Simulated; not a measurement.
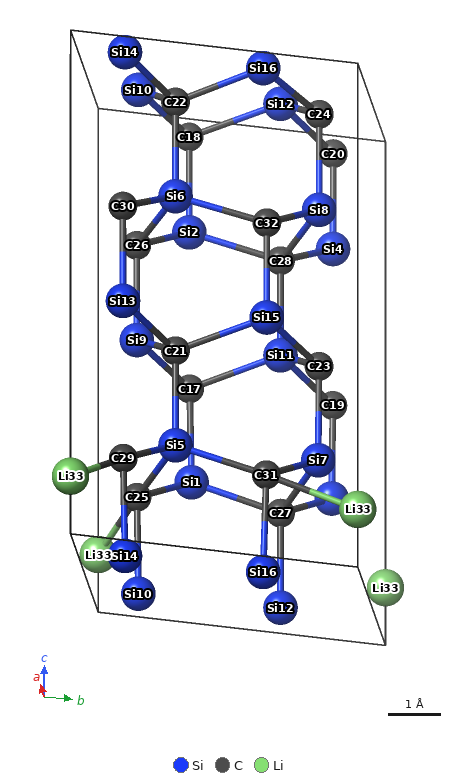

*The input geometry (ball-and-stick view of the cell of the calculation, seen at an oblique angle; atoms are numbered from 1 in the order of the input). An atom can appear more than once, as a periodic image.*

**Nudged elastic band of LiSi16C16 (part 1 of 3)**

System: LiSi16C16 (defect cell, 33 atoms in the cell).
Method: DFT PBE, scalar-relativistic, plane waves, PAW, no spin polarisation.

The structure derives from a Materials Project entry. It belongs to a series of runs on one base structure; here: climbing-image band for the jump of Li by 2.54 A. Figures and captions count atoms from 1; the log counts them from 0 in places.

### Log
```
Warning: neb: disabling space-group detection — the band's intermediate images generally break the endpoint symmetry, so no spatial operation reduces the k-mesh or symmetrises the density, except that a semilocal band can use its path's symmetry ahead of convergence; time reversal is kept, so that k and −k are solved as one point where they differ and the mesh holds both, and exact exchange and, on two spinor components, a DFT+U term hold to it where the run has them: on two components no moment then forms, and a state that bears one, which a typed moment (crystal.atoms[].spin; refused beside efield: under a hybrid functional) reaches, can lie lower, under hf by electronvolts; crystal.symmetry.detect: false (a key that needs symmetry detection or time reversal refuses this as the deck is read) with time_reversal: false beside it drops time reversal too
Engine: dft, aarch64-unknown-linux-gnu
Pseudopotentials: kind: paw
Pseudopotential: Si, paw, valence charge 4, recommended cutoff 420 eV (normal), Si.paw
Pseudopotential: C, paw, valence charge 4, recommended cutoff 420 eV (normal), C.paw
Pseudopotential: Li, paw, valence charge 3, recommended cutoff 420 eV (normal), Li.paw
Functional definition: PBE
  parameter kappa = 0.804
  parameter beta = 0.06672455060314922
  exchange = pbe_x(kappa = kappa, mu = beta*pi^2/3)
  correlation = pbe_c(beta = beta)
parallel-image band execution: 4 concurrent image workers
NEB image 0
Crystal: 33 atoms, lattice volume = 336.091 Å³
Basis set: ecut = 420 eV, 6579 PW (Γ), exchange–correlation on 90×90×144 points (8 copies of the dense FFT grid, shifted against one another)
Bands: 99, of which v1, the nominal top of the filled ones, is band 66 counted from 1 (65 counted from 0)
Symmetry: 1 space group operations
k-points: 8
Non-local potential: Si, projectors of the file, l = 0: 2, l = 1: 2, l = 2: 2
Non-local potential: C, projectors of the file, l = 0: 2, l = 1: 2, l = 2: 1
Non-local potential: Li, projectors of the file, l = 0: 3, l = 1: 2, l = 2: 1
PAW form: soft (Blöchl's): semilocal exchange-correlation on the pseudo side does not see the compensation charge
PAW one-centre angular grid: Si, 110 points (default); XC on 64 Gauss nodes
PAW one-centre angular grid: C, 110 points (default); XC on 64 Gauss nodes
PAW one-centre angular grid: Li, 110 points (default); XC on 64 Gauss nodes
Initial density: superposition of atomic densities (neutral atoms: chi_scale 0, normalization atom), corrected by the library's trained network
Initial wavefunctions: pseudopotential atomic-orbital guess
Functional: x = pbe(κ = 0.804, μ = 0.2195149727645171), c = pbe(β = 0.06672455060314922)
SCF iter   1: F=—  HF=-14395.109082 eV  |F-HF|=—  |Δ(HF+E_count)|=         —  Δρ=4.31e-3  dr2=2.38e-1  ethr=1.77e-3  ⟨swp⟩=6.1  Hψ=3668  notcnv=0  defer=91
preconditioner: auto → Kerker (q_TF=auto, 2.332 Å⁻¹)  [metal: Δε(μ)=0.015 eV  Ē_g=11.847 eV  σ=0.020 eV  W_gap=0.40  n_scr=66 (ndim 8)  ℏωp=23.0 eV  f_vac=0.000  D(μ)=18.02/eV (n_scr^D=160)]
SCF iter   2: F=—  HF=-14395.090599 eV  |F-HF|=—  |Δ(HF+E_count)|=   1.85e-2  Δρ=2.19e-3  dr2=1.11e-1  ethr=1.82e-4  ⟨swp⟩=1.8  Hψ=918  notcnv=0  defer=155
SCF iter   3: F=—  HF=-14395.080455 eV  |F-HF|=—  |Δ(HF+E_count)|=   1.01e-2  Δρ=7.40e-4  dr2=1.15e-2  ethr=8.44e-5  ⟨swp⟩=2.0  Hψ=634  notcnv=0  defer=161
SCF iter   4: F=—  HF=-14395.079231 eV  |F-HF|=—  |Δ(HF+E_count)|=   1.22e-3  Δρ=2.87e-4  dr2=1.01e-3  ethr=8.80e-6  ⟨swp⟩=2.5  Hψ=946  notcnv=0  defer=214
SCF iter   5: F=—  HF=-14395.079103 eV  |F-HF|=—  |Δ(HF+E_count)|=   1.28e-4  Δρ=1.09e-4  dr2=1.25e-4  ethr=7.72e-7  ⟨swp⟩=2.8  Hψ=1051  notcnv=0  defer=214
SCF iter   6: F=—  HF=-14395.079101 eV  |F-HF|=—  |Δ(HF+E_count)|=   2.08e-6  Δρ=2.97e-5  dr2=8.30e-6  ethr=9.54e-8  ⟨swp⟩=2.8  Hψ=1203  notcnv=0  defer=214
SCF iter   7: F=—  HF=-14395.079249 eV  |F-HF|=—  |Δ(HF+E_count)|=   1.48e-4  Δρ=1.52e-5  dr2=1.25e-6  ethr=6.34e-9  ⟨swp⟩=2.0  Hψ=1162  notcnv=0  defer=214
SCF iter   8: F=-14395.079248 eV  HF=-14395.079248 eV  |F-HF|=5.42e-8  |Δ(HF+E_count)|=   9.58e-8  Δρ=3.77e-6  dr2=9.54e-8  ethr=7.63e-11  ⟨swp⟩=3.0  Hψ=2873  notcnv=0
SCF 1 converged in 8 iterations: F = -14395.079248 eV  dr2 = 9.54e-8
  greatest PAW one-centre occupation: 1.000 electrons in one spin orbital (limit 2), on the Li atom at site 32 (counted from 0), in its partial waves of l = 0
NSCF: frozen V_eff on 8 k-points
NEB image 6
SCF iter   1: F=—  HF=-14395.109061 eV  |F-HF|=—  |Δ(HF+E_count)|=         —  Δρ=4.31e-3  dr2=2.39e-1  ethr=1.77e-3  ⟨swp⟩=6.2  Hψ=3673  notcnv=0  defer=88
preconditioner: auto → Kerker (q_TF=auto, 2.332 Å⁻¹)  [metal: Δε(μ)=0.016 eV  Ē_g=11.847 eV  σ=0.020 eV  W_gap=0.41  n_scr=66 (ndim 8)  ℏωp=23.0 eV  f_vac=0.000  D(μ)=17.99/eV (n_scr^D=160)]
SCF iter   2: F=—  HF=-14395.090590 eV  |F-HF|=—  |Δ(HF+E_count)|=   1.85e-2  Δρ=2.19e-3  dr2=1.10e-1  ethr=1.82e-4  ⟨swp⟩=1.8  Hψ=918  notcnv=0  defer=152
SCF iter   3: F=—  HF=-14395.080463 eV  |F-HF|=—  |Δ(HF+E_count)|=   1.01e-2  Δρ=7.39e-4  dr2=1.16e-2  ethr=8.43e-5  ⟨swp⟩=2.0  Hψ=634  notcnv=0  defer=161
SCF iter   4: F=—  HF=-14395.079237 eV  |F-HF|=—  |Δ(HF+E_count)|=   1.23e-3  Δρ=2.87e-4  dr2=1.01e-3  ethr=8.83e-6  ⟨swp⟩=2.5  Hψ=946  notcnv=0  defer=214
SCF iter   5: F=—  HF=-14395.079122 eV  |F-HF|=—  |Δ(HF+E_count)|=   1.14e-4  Δρ=1.08e-4  dr2=1.25e-4  ethr=7.69e-7  ⟨swp⟩=2.8  Hψ=1042  notcnv=0  defer=214
SCF iter   6: F=—  HF=-14395.079097 eV  |F-HF|=—  |Δ(HF+E_count)|=   2.52e-5  Δρ=2.97e-5  dr2=8.28e-6  ethr=9.52e-8  ⟨swp⟩=2.8  Hψ=1203  notcnv=0  defer=214
SCF iter   7: F=—  HF=-14395.079249 eV  |F-HF|=—  |Δ(HF+E_count)|=   1.52e-4  Δρ=1.53e-5  dr2=1.29e-6  ethr=6.32e-9  ⟨swp⟩=2.0  Hψ=1162  notcnv=0  defer=214
SCF iter   8: F=-14395.079248 eV  HF=-14395.079248 eV  |F-HF|=5.65e-8  |Δ(HF+E_count)|=   9.98e-8  Δρ=3.83e-6  dr2=9.85e-8  ethr=7.63e-11  ⟨swp⟩=3.0  Hψ=2873  notcnv=0
SCF 2 converged in 8 iterations: F = -14395.079248 eV  dr2 = 9.85e-8
[... from here on the iterations of each SCF are left out, up to the last one ...]
NSCF: frozen V_eff on 8 k-points
NEB end point (image 0): max|allowed force component| = 4.840e-2 eV/Å (the criterion of neb.relax_end_points is 1.000e-2)
NEB end point (image 6): max|allowed force component| = 4.840e-2 eV/Å (the criterion of neb.relax_end_points is 1.000e-2)
NEB image 1
preconditioner: auto → Resta (q_TF=auto, 2.332 Å⁻¹)  ε∞=4.8  [insulator: Δε(μ)=0.055 eV  Ē_g=11.851 eV  σ=0.020 eV  W_gap=0.94  n_scr=66 (ndim 8)  ℏωp=23.0 eV  f_vac=0.000  D(μ)=3.00/eV (n_scr^D=10)  ε∞_Penn≈4.8]
preconditioner: auto → Kerker (q_TF=auto, 2.332 Å⁻¹)  [metal: Δε(μ)=0.001 eV  Ē_g=11.865 eV  σ=0.020 eV  W_gap=0.01  n_scr=66 (ndim 8)  ℏωp=23.0 eV  f_vac=0.000  D(μ)=14.12/eV (n_scr^D=134)]
SCF 3 converged in 10 iterations: F = -14394.485402 eV  dr2 = 7.24e-9
NEB image 2
preconditioner: auto → Resta (q_TF=auto, 2.332 Å⁻¹)  ε∞=4.8  [insulator: Δε(μ)=0.132 eV  Ē_g=11.846 eV  σ=0.020 eV  W_gap=1.00  n_scr=66 (ndim 8)  ℏωp=23.0 eV  f_vac=0.000  D(μ)=0.00/eV (n_scr^D=0)  ε∞_Penn≈4.8]
SCF 4 converged in 9 iterations: F = -14393.194666 eV  dr2 = 4.42e-8
NEB image 3
preconditioner: auto → Resta (q_TF=auto, 2.332 Å⁻¹)  ε∞=4.8  [insulator: Δε(μ)=0.191 eV  Ē_g=11.829 eV  σ=0.020 eV  W_gap=1.00  n_scr=66 (ndim 8)  ℏωp=23.0 eV  f_vac=0.000  D(μ)=0.00/eV (n_scr^D=0)  ε∞_Penn≈4.8]
SCF 5 converged in 9 iterations: F = -14392.434020 eV  dr2 = 3.43e-8
NEB image 4
preconditioner: auto → Resta (q_TF=auto, 2.332 Å⁻¹)  ε∞=4.8  [insulator: Δε(μ)=0.139 eV  Ē_g=11.837 eV  σ=0.020 eV  W_gap=0.62  n_scr=66 (ndim 8)  ℏωp=23.0 eV  f_vac=0.000  D(μ)=20.50/eV (n_scr^D=208)  ε∞_Penn≈4.8]
SCF 6 converged in 8 iterations: F = -14393.132922 eV  dr2 = 2.18e-8
NEB image 5
preconditioner: auto → Resta (q_TF=auto, 2.332 Å⁻¹)  ε∞=4.8  [insulator: Δε(μ)=0.057 eV  Ē_g=11.845 eV  σ=0.020 eV  W_gap=0.95  n_scr=66 (ndim 8)  ℏωp=23.0 eV  f_vac=0.000  D(μ)=2.52/eV (n_scr^D=2)  ε∞_Penn≈4.8]
SCF 7 converged in 7 iterations: F = -14394.508835 eV  dr2 = 6.68e-8
NEB iter   1: max|band force component| = 4.547e0 eV/Å  barrier→ = 2.6452 eV  barrier← = 2.6452 eV  Δτ_max = 0.0543 Å  (59 SCF iters)
NEB image 1
Initial density: handed on by an earlier stage of this run
Initial wavefunctions: those handed on with the density
preconditioner: auto → Resta (q_TF=auto, 2.332 Å⁻¹)  ε∞=4.8  [insulator: Δε(μ)=0.063 eV  Ē_g=11.865 eV  σ=0.020 eV  W_gap=0.97  n_scr=66 (ndim 8)  ℏωp=23.0 eV  f_vac=0.000  D(μ)=1.66/eV (n_scr^D=2)  ε∞_Penn≈4.8]
preconditioner: auto → Kerker (q_TF=auto, 2.332 Å⁻¹)  [metal: Δε(μ)=0.001 eV  Ē_g=11.865 eV  σ=0.020 eV  W_gap=0.02  n_scr=66 (ndim 8)  ℏωp=23.0 eV  f_vac=0.000  D(μ)=14.30/eV (n_scr^D=134)]
SCF 8 converged in 9 iterations: F = -14394.658727 eV  dr2 = 3.64e-8
NEB image 2
preconditioner: auto → Resta (q_TF=auto, 2.332 Å⁻¹)  ε∞=4.8  [insulator: Δε(μ)=0.126 eV  Ē_g=11.861 eV  σ=0.020 eV  W_gap=1.00  n_scr=66 (ndim 8)  ℏωp=23.0 eV  f_vac=0.000  D(μ)=0.00/eV (n_scr^D=0)  ε∞_Penn≈4.8]
SCF 9 converged in 8 iterations: F = -14393.661531 eV  dr2 = 4.80e-8
NEB image 3
preconditioner: auto → Resta (q_TF=auto, 2.332 Å⁻¹)  ε∞=4.8  [insulator: Δε(μ)=0.153 eV  Ē_g=11.849 eV  σ=0.020 eV  W_gap=1.00  n_scr=66 (ndim 8)  ℏωp=23.0 eV  f_vac=0.000  D(μ)=0.00/eV (n_scr^D=0)  ε∞_Penn≈4.8]
SCF 10 converged in 7 iterations: F = -14393.029789 eV  dr2 = 7.51e-8
NEB image 4
preconditioner: auto → Kerker (q_TF=auto, 2.332 Å⁻¹)  [metal: Δε(μ)=0.000 eV  Ē_g=11.850 eV  σ=0.020 eV  W_gap=0.01  n_scr=66 (ndim 8)  ℏωp=23.0 eV  f_vac=0.000  D(μ)=14.32/eV (n_scr^D=134)]
SCF 11 converged in 9 iterations: F = -14393.560407 eV  dr2 = 9.43e-9
NEB image 5
preconditioner: auto → Resta (q_TF=auto, 2.332 Å⁻¹)  ε∞=4.8  [insulator: Δε(μ)=0.022 eV  Ē_g=11.860 eV  σ=0.020 eV  W_gap=0.54  n_scr=66 (ndim 8)  ℏωp=23.0 eV  f_vac=0.000  D(μ)=14.48/eV (n_scr^D=134)  ε∞_Penn≈4.8]
SCF 12 converged in 8 iterations: F = -14394.660046 eV  dr2 = 6.72e-9
NEB iter   2: max|band force component| = 2.228e0 eV/Å  barrier→ = 2.0495 eV  barrier← = 2.0495 eV  Δτ_max = 0.0628 Å  (41 SCF iters)
[... from here on the SCF iterations and repeated set-up lines of each step are left out, up to the last step ...]
NEB image 1
SCF 13 converged in 8 iterations: F = -14394.686448 eV  dr2 = 6.50e-8
NEB image 2
SCF 14 converged in 7 iterations: F = -14393.785892 eV  dr2 = 1.43e-8
NEB image 3
SCF 15 converged in 7 iterations: F = -14393.246598 eV  dr2 = 2.92e-8
NEB image 4
SCF 16 converged in 9 iterations: F = -14393.735998 eV  dr2 = 7.75e-8
NEB image 5
SCF 17 converged in 8 iterations: F = -14394.709231 eV  dr2 = 1.57e-8
NEB iter   3: max|band force component| = 2.731e-1 eV/Å  barrier→ = 1.8327 eV  barrier← = 1.8327 eV  CI = image 3  Δτ_max = 0.0226 Å  (39 SCF iters)
NEB image 1
SCF 18 converged in 6 iterations: F = -14394.676126 eV  dr2 = 8.90e-8
NEB image 2
SCF 19 converged in 6 iterations: F = -14393.762754 eV  dr2 = 2.22e-8
NEB image 3
SCF 20 converged in 6 iterations: F = -14393.254018 eV  dr2 = 3.72e-8
NEB image 4
SCF 21 converged in 8 iterations: F = -14393.776856 eV  dr2 = 1.93e-8
NEB image 5
SCF 22 converged in 6 iterations: F = -14394.724384 eV  dr2 = 9.24e-8
NEB iter   4: max|band force component| = 1.095e-1 eV/Å  barrier→ = 1.8252 eV  barrier← = 1.8252 eV  CI = image 3  Δτ_max = 0.0043 Å  (32 SCF iters)
NEB image 1
preconditioner: auto → Resta (q_TF=auto, 2.332 Å⁻¹)  ε∞=4.8  [insulator: Δε(μ)=0.037 eV  Ē_g=11.863 eV  σ=0.020 eV  W_gap=0.80  n_scr=66 (ndim 8)  ℏωp=23.0 eV  f_vac=0.000  D(μ)=8.18/eV (n_scr^D=42)  ε∞_Penn≈4.8]
SCF 23 converged in 5 iterations: F = -14394.676045 eV  dr2 = 8.11e-8
NEB image 2
preconditioner: auto → Resta (q_TF=auto, 2.332 Å⁻¹)  ε∞=4.8  [insulator: Δε(μ)=0.132 eV  Ē_g=11.855 eV  σ=0.020 eV  W_gap=1.00  n_scr=66 (ndim 8)  ℏωp=23.0 eV  f_vac=0.000  D(μ)=0.00/eV (n_scr^D=0)  ε∞_Penn≈4.8]
SCF 24 converged in 5 iterations: F = -14393.763821 eV  dr2 = 3.14e-8
NEB image 3
preconditioner: auto → Resta (q_TF=auto, 2.332 Å⁻¹)  ε∞=4.8  [insulator: Δε(μ)=0.171 eV  Ē_g=11.841 eV  σ=0.020 eV  W_gap=1.00  n_scr=66 (ndim 8)  ℏωp=23.0 eV  f_vac=0.000  D(μ)=0.00/eV (n_scr^D=0)  ε∞_Penn≈4.8]
SCF 25 converged in 5 iterations: F = -14393.254538 eV  dr2 = 1.37e-8
NEB image 4
preconditioner: auto → Kerker (q_TF=auto, 2.332 Å⁻¹)  [metal: Δε(μ)=0.001 eV  Ē_g=11.844 eV  σ=0.020 eV  W_gap=0.03  n_scr=66 (ndim 8)  ℏωp=23.0 eV  f_vac=0.000  D(μ)=15.14/eV (n_scr^D=134)]
preconditioner: auto → Resta (q_TF=auto, 2.332 Å⁻¹)  ε∞=4.8  [insulator: Δε(μ)=0.118 eV  Ē_g=11.840 eV  σ=0.020 eV  W_gap=0.50  n_scr=66 (ndim 8)  ℏωp=23.0 eV  f_vac=0.000  D(μ)=15.42/eV (n_scr^D=134)  ε∞_Penn≈4.8]
SCF 26 converged in 6 iterations: F = -14393.777361 eV  dr2 = 1.19e-8
NEB image 5
iter 1 solved again at ethr=2.01e-7 eV; its pass at ethr=3.10e-3 eV (dr2=2.63e-4 eV) is discarded
SCF iter   1: F=—  HF=-14394.723889 eV  |F-HF|=—  |Δ(HF+E_count)|=         —  Δρ=1.61e-4  dr2=2.65e-4  ethr=2.01e-7  ⟨swp⟩=2.0  Hψ=2444  notcnv=0
preconditioner: auto → Resta (q_TF=auto, 2.332 Å⁻¹)  ε∞=4.8  [insulator: Δε(μ)=0.138 eV  Ē_g=11.862 eV  σ=0.020 eV  W_gap=0.66  n_scr=66 (ndim 8)  ℏωp=23.0 eV  f_vac=0.000  D(μ)=19.28/eV (n_scr^D=196)  ε∞_Penn≈4.8]
SCF iter   2: F=—  HF=-14394.723878 eV  |F-HF|=—  |Δ(HF+E_count)|=   1.04e-5  Δρ=1.00e-4  dr2=1.68e-4  ethr=2.01e-7  ⟨swp⟩=2.0  Hψ=806  notcnv=0
SCF iter   3: F=—  HF=-14394.723874 eV  |F-HF|=—  |Δ(HF+E_count)|=   4.42e-6  Δρ=4.87e-5  dr2=8.11e-6  ethr=1.29e-7  ⟨swp⟩=1.0  Hψ=792  notcnv=0
SCF iter   4: F=—  HF=-14394.724173 eV  |F-HF|=—  |Δ(HF+E_count)|=   2.99e-4  Δρ=9.97e-6  dr2=3.22e-7  ethr=6.19e-9  ⟨swp⟩=2.0  Hψ=1161  notcnv=0
SCF iter   5: F=-14394.724173 eV  HF=-14394.724173 eV  |F-HF|=1.40e-8  |Δ(HF+E_count)|=   1.68e-8  Δρ=3.00e-6  dr2=3.63e-8  ethr=7.63e-11  ⟨swp⟩=4.0  Hψ=2362  notcnv=0
SCF 27 converged in 5 iterations: F = -14394.724173 eV  dr2 = 3.63e-8
NEB image 1
NSCF: frozen V_eff on 8 k-points
NEB image 2
NSCF: frozen V_eff on 8 k-points
NEB image 4
NSCF: frozen V_eff on 8 k-points
NEB image 5
NSCF: frozen V_eff on 8 k-points
NEB image 3
NSCF: frozen V_eff on 8 k-points
the band table was solved once a step of the walk had ended and its energy, with any forces and stress, was formed, with the checks that follow a solve (3405 applications of the Hamiltonian). They found nothing against the state; the energy, forces and stress were not computed again (output.eigenvalues in the input reference)
NEB iter   5: max|band force component| = 3.320e-2 eV/Å  barrier→ = 1.8247 eV  barrier← = 1.8247 eV  CI = image 3  Δτ_max = 0.0000 Å  (26 SCF iters)
```

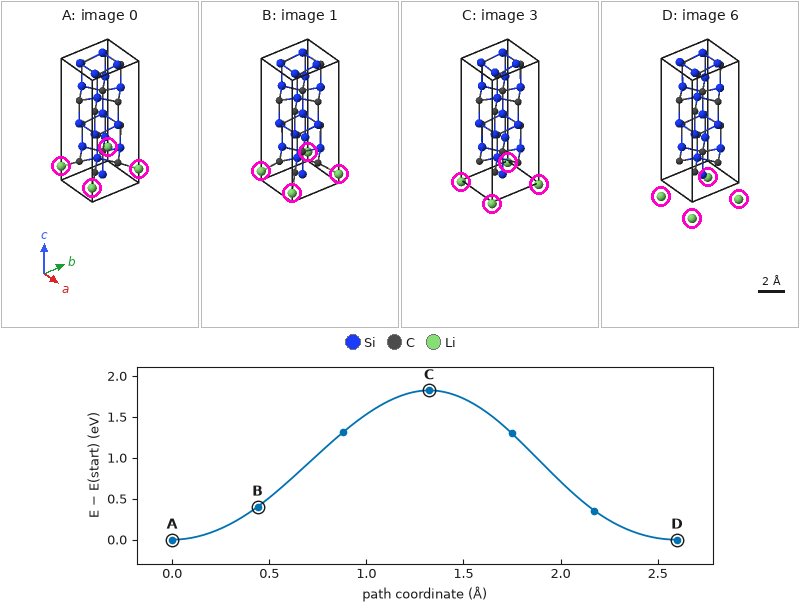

*Images of the last band (counted from 0; ball-and-stick, simulation cell, seen slightly off an axis), with the moving atom and its periodic copies ringed, above the energy along the path; the line is a cubic interpolation that uses the forces.*

The highest image is number 3, 1.825 eV above the start and 1.825 eV above the end (the climbing image); start and end have the same energy. The path is 2.60 Å long, and Li33 moves most (2.54 Å). The band converged in 5 iterations.

```
SCF converged after 5 iterations
Free energy (F): -14393.254538 eV
Harris-Foulkes:  -14393.254538 eV  (|F-HF|=6.70e-9)
Internal energy: -14393.254538 eV  (E = F + TS)
E sigma→0 (E₀):  -14393.254538 eV
Fermi energy:    12.313054 eV
--- Per-component energies (eV) ---
  E_band       = 398.053832
  E_kinetic    = 2201.001836
  E_local      = -1805.171888  (includes V_loc(G=0)·N_el)
  E_nonlocal   = 796.229022
  E_hartree    = 566.048137
  E_xc         = -1700.729719
  E_vxc        = -1766.479932  (∫ρ·V_xc dr)
  E_paw        = -9814.158597  (= ΣΔE_a)
  E_vpaw       = -159.622209  (= ΣTr[D̂ρ^β])
  E_aug_tail   = 0.000219  (compensation charges beyond the density's cutoff)
  E_ewald      = -4636.473547
  E_smearing   = -0.000000  (= −TS)
  E_closure    = 0.000000  (closes the sum)
  Σ components = -14393.254538   (vs F -14393.254538, Δ=0.00e0)
```

Timing: a run of the PBE path search behind this (33 atoms in its input) took 1.9 min of wall time on 4 threads of AMD EPYC 7B13 (Zen 3), with a peak memory of 2.1 GiB. Command: `dft run input.yaml --threads 4 --pin off --max-ram 8192MiB --backend cpu --events-out ev --progress --plain --runs-dir out`. The host was shared, and the program was a development build.
